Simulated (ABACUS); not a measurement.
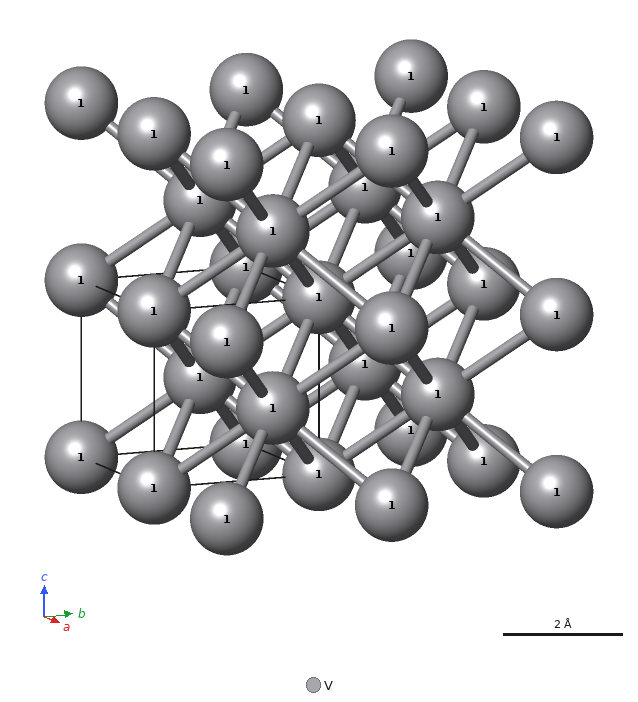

**Figure 1.** The input geometry (ball-and-stick view of the cell 2 times as large as that of the calculation, set on its symmetry axes, repeated 2 × 2 × 2, seen slightly off an axis; atoms are numbered from 1 in the order of the input). Near neighbours in the crystal (not all of them lie inside the picture): V has 8 V at 2.62 Å.

**Geometry relaxation, with input and output: V (part 1 of 3)**

The run: geometry relaxation of V (1 atom in the cell). Method and program: Kohn-Sham DFT of a periodic cell, revPBE, GBRV ultrasoft 1.5 PBE, spin-polarised (ABACUS 3.10.1).

The structure derives from an entry of the Crystallography Open Database.

Output:
```
ABACUS v3.10.1

               Atomic-orbital Based Ab-initio Computation at UStc

 ------------------------------------------------------------------------------------

 READING GENERAL INFORMATION
                           global_out_dir = OUT.V/
                           global_in_card = INPUT
                               pseudo_dir = ./
                              orbital_dir =
                                    DSIZE = 4
                                    GSIZE = 1

 READING UNITCELL INFORMATION
                                    ntype = 1
                  lattice constant (Bohr) = 1.88973
              lattice constant (Angstrom) = 1

 READING ATOM TYPE 1
                               atom label = V
                      L=0, number of zeta = 1
                      L=1, number of zeta = 1
                      L=2, number of zeta = 1
             number of atom for this type = 1
               magnetization of element 1 = 2

                        TOTAL ATOM NUMBER = 1
DIRECT COORDINATES
    atom                   x                   y                   z     mag                  vx                  vy                  vz
taud_V1            0.0000000000        0.0000000000        0.0000000000  2.0000        0.0000000000        0.0000000000        0.0000000000

                          Volume (Bohr^3) = 93.7423
                             Volume (A^3) = 13.8912

 Lattice vectors: (Cartesian coordinate: in unit of a_0)
             -1.51435            +1.51435            +1.51435
             +1.51435            -1.51435            +1.51435
             +1.51435            +1.51435            -1.51435
 Reciprocal vectors: (Cartesian coordinate: in unit of 2 pi/a_0)
                   +0           +0.330175           +0.330175
            +0.330175                  +0           +0.330175
            +0.330175           +0.330175                  +0
 The esolver type has been set to : ksdft_pw

                PAO radial cut off (Bohr) = 10

 Read in pseudopotential file is v_pbe_v1.4.uspp.F.UPF
                     pseudopotential type = US
          exchange-correlation functional = PBE
                 nonlocal core correction = 1
                        valence electrons = 13
                                     lmax = 2
                           number of zeta = 4
                     number of projectors = 6
                           L of projector = 0
                           L of projector = 0
                           L of projector = 1
                           L of projector = 1
                           L of projector = 2
                           L of projector = 2
 XC functional updated to : revpbe
          exchange-correlation functional = REVPBE
     initial pseudo atomic orbital number = 10
 The readin total magnetization is 2

 SETUP THE ELECTRONS NUMBER
             electron number of element V = 13
       total electron number of element V = 13
            AUTOSET number of electrons:  = 13
                           occupied bands = 7
                                   NBANDS = 12
                                   NLOCAL = 9

%%%%%%%%%%%%%%%%%%%%%%%%%%%%%%%%%%%%%%%%%%%%%%%%%%%%%%%%%%%%%%%%%%%%%%%%%%%%%%%%%%%%%%%%%%%%%%%%%%%%%%%%%%
 Warning: the number of valence electrons in pseudopotential > 5 for V: [Ar] 3d3 4s2
 Pseudopotentials with additional electrons can yield (more) accurate outcomes, but may be less efficient.
 If you're confident that your chosen pseudopotential is appropriate, you can safely ignore this warning.
%%%%%%%%%%%%%%%%%%%%%%%%%%%%%%%%%%%%%%%%%%%%%%%%%%%%%%%%%%%%%%%%%%%%%%%%%%%%%%%%%%%%%%%%%%%%%%%%%%%%%%%%%%

 SETUP THE PLANE WAVE BASIS
 energy cutoff for charge/potential (unit:Ry) = 160
            fft grid for charge/potential = [ 20, 20, 20 ]
                        fft grid division = [ 1, 1, 1 ]
        big fft grid for charge/potential = [ 30, 30, 30 ]
                                     nbxx = 27000
                                     nrxx = 8000

 SETUP PLANE WAVES FOR CHARGE/POTENTIAL
                    number of plane waves = 3151
                         number of sticks = 291

 PARALLEL PW FOR CHARGE/POTENTIAL
     PROC   COLUMNS(POT)             PW
        1            291           3151
 --------------- sum -------------------
        1            291           3151
                            number of |g| = 62
                                  max |g| = 14.39
                                  min |g| = 0

 energy cutoff for dense charge/potential (unit:Ry) = 320
      fft grid for dense charge/potential = [ 30, 30, 30 ]
                                     nrxx = 27000

 SETUP PLANE WAVES FOR dense CHARGE/POTENTIAL
                    number of plane waves = 8949
                         number of sticks = 587

 PARALLEL PW FOR dense CHARGE/POTENTIAL
     PROC   COLUMNS(POT)             PW
        1            587           8949
 --------------- sum -------------------
        1            587           8949
                            number of |g| = 123
                                  max |g| = 28.78
                                  min |g| = 0

----------- Double Check Mixing Parameters Begin ------------
mixing_type: broyden
mixing_beta: 0.4
mixing_gg0: 1
mixing_gg0_min: 0.1
mixing_beta_mag: 1.6
mixing_gg0_mag: 0
mixing_ndim: 8
----------- Double Check Mixing Parameters End ------------

 LATTICE VECTORS: (CARTESIAN COORDINATE: IN UNIT OF A0)
             -1.51435            +1.51435            +1.51435
             +1.51435            -1.51435            +1.51435
             +1.51435            +1.51435            -1.51435
                       right hand lattice = 1
                                   NORM_A = 2.62293
                                   NORM_B = 2.62293
                                   NORM_C = 2.62293
                           ALPHA (DEGREE) = 109.471
                           BETA  (DEGREE) = 109.471
                           GAMMA (DEGREE) = 109.471

 The lattice vectors have been changed (STRU_SIMPLE.cif)

(for optimal symmetric configuration:)
                             BRAVAIS TYPE = 2
                     BRAVAIS LATTICE NAME = 02. Cubic I (body-centered)
                                    ibrav = 2
                                    IBRAV = 2
                                  BRAVAIS = BODY CENTERED CUBIC
                       LATTICE CONSTANT A = 3.0287
Original cell was already a primitive cell.
                        ROTATION MATRICES = 48
              PURE POINT GROUP OPERATIONS = 48
                   SPACE GROUP OPERATIONS = 48
                              POINT GROUP = O_h
               POINT GROUP IN SPACE GROUP = O_h

 SETUP K-POINTS
                                    nspin = 2
                   Input type of k points = Monkhorst-Pack(Gamma)
                                   nkstot = 1000
                       right hand lattice = 1
(for reciprocal lattice: )
                             BRAVAIS TYPE = 3
                     BRAVAIS LATTICE NAME = 03. Cubic F (face-centered)
                                    ibrav = 3
                       right hand lattice = 1
(for k-lattice: )
                             BRAVAIS TYPE = 3
                     BRAVAIS LATTICE NAME = 03. Cubic F (face-centered)
                                    ibrav = 3
                       right hand lattice = 1
                        ROTATION MATRICES = 48
                               nkstot_ibz = 47
K-POINTS REDUCTION ACCORDING TO SYMMETRY
     IBZ    DIRECT_X    DIRECT_Y    DIRECT_Z  WEIGHT  ibz2bz
       1  0.00000000  0.00000000  0.00000000  0.0010       0
       2 -0.10000000  0.10000000  0.00000000  0.0120       1
       3 -0.20000000  0.20000000  0.00000000  0.0120       2
       4 -0.30000000  0.30000000  0.00000000  0.0120       3
       5 -0.40000000  0.40000000  0.00000000  0.0120       4
       6  0.50000000  0.50000000  0.00000000  0.0060       5
       7  0.10000000  0.10000000 -0.20000000  0.0240      11
       8 -0.10000000 -0.20000000  0.30000000  0.0480      12
       9 -0.40000000  0.30000000  0.10000000  0.0480      13
      10  0.50000000  0.40000000  0.10000000  0.0480      14
      11 -0.20000000 -0.20000000  0.40000000  0.0240      22
      12  0.50000000  0.30000000  0.20000000  0.0480      23
      13  0.40000000  0.40000000  0.20000000  0.0240      24
      14  0.40000000  0.30000000  0.30000000  0.0240      33
      15 -0.10000000 -0.10000000  0.30000000  0.0080     111
      16 -0.10000000 -0.20000000  0.40000000  0.0240     112
      17  0.50000000  0.30000000  0.10000000  0.0240     113
      18  0.40000000  0.40000000  0.10000000  0.0120     114
      19 -0.10000000  0.10000000  0.10000000  0.0060     119
      20  0.50000000  0.20000000  0.20000000  0.0240     122
      21  0.40000000  0.30000000  0.20000000  0.0480     123
      22 -0.20000000  0.20000000  0.10000000  0.0240     128
      23  0.30000000  0.30000000  0.30000000  0.0080     133
      24 -0.30000000  0.30000000  0.10000000  0.0240     137
      25 -0.30000000  0.20000000  0.20000000  0.0240     138
      26 -0.40000000  0.40000000  0.10000000  0.0240     146
      27 -0.40000000  0.30000000  0.20000000  0.0480     147
      28  0.50000000  0.50000000  0.10000000  0.0120     155
      29  0.50000000  0.40000000  0.20000000  0.0480     156
      30  0.50000000  0.30000000  0.30000000  0.0240     157
[... 17 further k points ...]

                               nkstot now = 47
[... K-POINTS DIRECT COORDINATES: 47 rows ...]

           k-point number in this process = 12
       minimum distributed K point number = 11
[... stars of the k points ...]
                             nks(nspin=2) = 24
                          nkstot(nspin=2) = 94

[... K-POINTS CARTESIAN COORDINATES: 24 rows ...]

[... K-POINTS DIRECT COORDINATES: 24 rows ...]

 SETUP PLANE WAVES FOR WAVE FUNCTIONS
     energy cutoff for wavefunc (unit:Ry) = 40
              fft grid for wave functions = [ 20, 20, 20 ]
                    number of plane waves = 683
                         number of sticks = 103

 PARALLEL PW FOR WAVE FUNCTIONS
     PROC   COLUMNS(POT)             PW
        1            103            683
 --------------- sum -------------------
        1            103            683

 SETUP NONLOCAL PSEUDOPOTENTIALS IN PLANE WAVE BASIS
 V non-local projectors:
 projector 1 L=0
 projector 2 L=0
 projector 3 L=1
 projector 4 L=1
 projector 5 L=2
 projector 6 L=2
      TOTAL NUMBER OF NONLOCAL PROJECTORS = 18

 Init Non-Local PseudoPotential table :
 Init Non-Local-Pseudopotential done.

                                     npwx = 403

 Make real space PAO into reciprocal space.
       max mesh points in Pseudopotential = 675
     dq(describe PAO in reciprocal space) = 0.01
                                    max q = 1272

 number of pseudo atomic orbitals for V is 4
WARNING: norm of atomic wavefunction # 3 of atomic type V is 0.999701, renormalized
WARNING: norm of atomic wavefunction # 4 of atomic type V is 0.999995, renormalized

 -------------------------------------------
 STEP OF RELAXATION : 1
 -------------------------------------------
                                 init_chg = atomic

 PW ALGORITHM --------------- ION=   1  ELEC=   1--------------------------------

 Notice: Threshold on eigenvalues was too large.
 hsover_error=0.13 > DRHO=0.0938321
 Origin diag ethr = 0.01
 New diag ethr = 0.000721785
          total magnetism (Bohr mag/cell) = 0.867445
       absolute magnetism (Bohr mag/cell) = 0.867445
                        nelec for spin up = 6.93372
                      nelec for spin down = 6.06628

 Density error is 0.0938506221316
                          Error Threshold = 0.00072178514195
----------------------------------------------------------
     Energy           Rydberg                 eV
----------------------------------------------------------
 E_KohnSham     -145.0784311223      -1973.8933201637
 E_Harris       -147.2302331285      -2003.1700884155
 E_Fermi        1.2528905118         17.0464499309
----------------------------------------------------------

 PW ALGORITHM --------------- ION=   1  ELEC=   2--------------------------------
          total magnetism (Bohr mag/cell) = 0.190519721938
       absolute magnetism (Bohr mag/cell) = 0.21412324859
                        nelec for spin up = 6.59525986097
                      nelec for spin down = 6.40474013903

 Density error is 0.00279549328413
                          Error Threshold = 0.000721927862551
----------------------------------------------------------
     Energy           Rydberg                 eV
----------------------------------------------------------
 E_KohnSham     -145.1060611427      -1974.2692458777
 E_Harris       -145.2240158975      -1975.8741026485
 E_Fermi        1.1840411473         16.1097062704
----------------------------------------------------------

 PW ALGORITHM --------------- ION=   1  ELEC=   3--------------------------------
          total magnetism (Bohr mag/cell) = 0.12167074662
       absolute magnetism (Bohr mag/cell) = 0.12167216961
                        nelec for spin up = 6.56083537331
                      nelec for spin down = 6.43916462669

 Density error is 0.000728306756405
                          Error Threshold = 2.15037944933e-05
----------------------------------------------------------
     Energy           Rydberg                 eV
----------------------------------------------------------
 E_KohnSham     -145.1075860734      -1974.2899936241
 E_Harris       -145.1512681226      -1974.8843183929
 E_Fermi        1.1819912588         16.0818161064
----------------------------------------------------------

 PW ALGORITHM --------------- ION=   1  ELEC=   4--------------------------------
          total magnetism (Bohr mag/cell) = 0.0587064807142
       absolute magnetism (Bohr mag/cell) = 0.0587072454828
                        nelec for spin up = 6.52935324036
                      nelec for spin down = 6.47064675964

 Density error is 0.000209690024137
                          Error Threshold = 5.60235966465e-06
----------------------------------------------------------
     Energy           Rydberg                 eV
----------------------------------------------------------
 E_KohnSham     -145.1076550052      -1974.2909314884
 E_Harris       -145.1434908961      -1974.7785037984
 E_Fermi        1.1813655461         16.0733028474
----------------------------------------------------------

 PW ALGORITHM --------------- ION=   1  ELEC=   5--------------------------------
          total magnetism (Bohr mag/cell) = -0.00643818396756
       absolute magnetism (Bohr mag/cell) = 0.00643818396756
                        nelec for spin up = 6.49678090802
                      nelec for spin down = 6.50321909198

 Density error is 2.19260677996e-05
                          Error Threshold = 1.61300018567e-06
----------------------------------------------------------
     Energy           Rydberg                 eV
----------------------------------------------------------
 E_KohnSham     -145.1077708679      -1974.2925078823
 E_Harris       -145.1055374607      -1974.2621208178
 E_Fermi        1.1802972553         16.0587680063
----------------------------------------------------------

 PW ALGORITHM --------------- ION=   1  ELEC=   6--------------------------------
          total magnetism (Bohr mag/cell) = -0.0157288297994
       absolute magnetism (Bohr mag/cell) = 0.0157288297994
                        nelec for spin up = 6.4921355851
                      nelec for spin down = 6.5078644149

 Density error is 1.33272356459e-06
                          Error Threshold = 1.68662059997e-07
----------------------------------------------------------
     Energy           Rydberg                 eV
----------------------------------------------------------
 E_KohnSham     -145.1077750121      -1974.2925642668
 E_Harris       -145.1029498768      -1974.2269149330
 E_Fermi        1.1801404213         16.0566341691
----------------------------------------------------------

 PW ALGORITHM --------------- ION=   1  ELEC=   7--------------------------------
          total magnetism (Bohr mag/cell) = -0.00571911090974
       absolute magnetism (Bohr mag/cell) = 0.00572469727516
                        nelec for spin up = 6.49714044455
                      nelec for spin down = 6.50285955545

 Density error is 2.87628844452e-07
                          Error Threshold = 1.02517197277e-08
----------------------------------------------------------
     Energy           Rydberg                 eV
----------------------------------------------------------
 E_KohnSham     -145.1077765250      -1974.2925848511
 E_Harris       -145.1090773170      -1974.3102830333
 E_Fermi        1.1802755185         16.0584722621
----------------------------------------------------------

 PW ALGORITHM --------------- ION=   1  ELEC=   8--------------------------------
          total magnetism (Bohr mag/cell) = 0.0019924912611
       absolute magnetism (Bohr mag/cell) = 0.0019924912611
                        nelec for spin up = 6.50099624563
                      nelec for spin down = 6.49900375437

 Density error is 2.17705614098e-08
                          Error Threshold = 2.21252957271e-09
```
